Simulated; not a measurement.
NiAgO₂ (space group R-3m, No. 166): a calculation's input that goes back to an entry of the Crystallography Open Database (an earlier step may have relaxed or displaced it).

```cif
data_structure
_symmetry_space_group_name_H-M 'R-3m:H'
_symmetry_Int_Tables_number 166
_cell_length_a 2.9390
_cell_length_b 2.9390
_cell_length_c 18.3700
_cell_angle_alpha 90.000
_cell_angle_beta 90.000
_cell_angle_gamma 120.000
_cell_volume 137.42
loop_
_atom_site_label
_atom_site_type_symbol
_atom_site_symmetry_multiplicity
_atom_site_Wyckoff_symbol
_atom_site_fract_x
_atom_site_fract_y
_atom_site_fract_z
_atom_site_occupancy
Ni1 Ni 3 b 0.33333 0.66667 0.16667 1
Ag1 Ag 3 a 0.00000 0.00000 0.00000 1
O1 O 6 c 0.00000 0.00000 0.11550 1
```

Describe how the polyhedra about Ni are linked (bonds: Ni–O below 2.2 Å).

Ni: NiO6 octahedron, sharing edges with six neighbours.

They form layers of edge-sharing octahedra parallel to (001). Their corner atoms also have Ag as close neighbours (those links are not drawn).

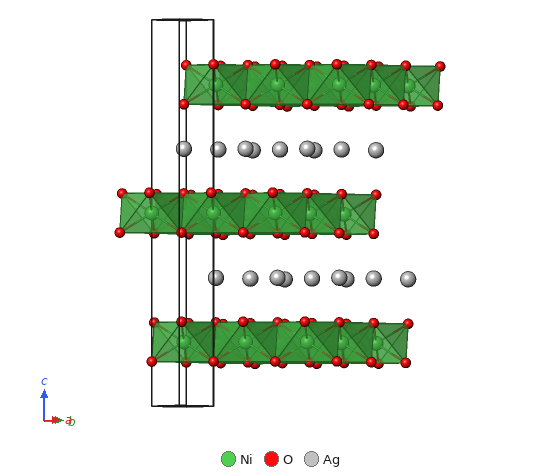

Polyhedra are drawn about Ni (bonds: Ni–O below 2.2 Å); other atoms are plain spheres.

Cost: the PBEsol cell relaxation behind this (4 atoms in its input) was stopped at its time limit after 2.7 min of wall time on one thread (processor not recorded). The program was a development build.
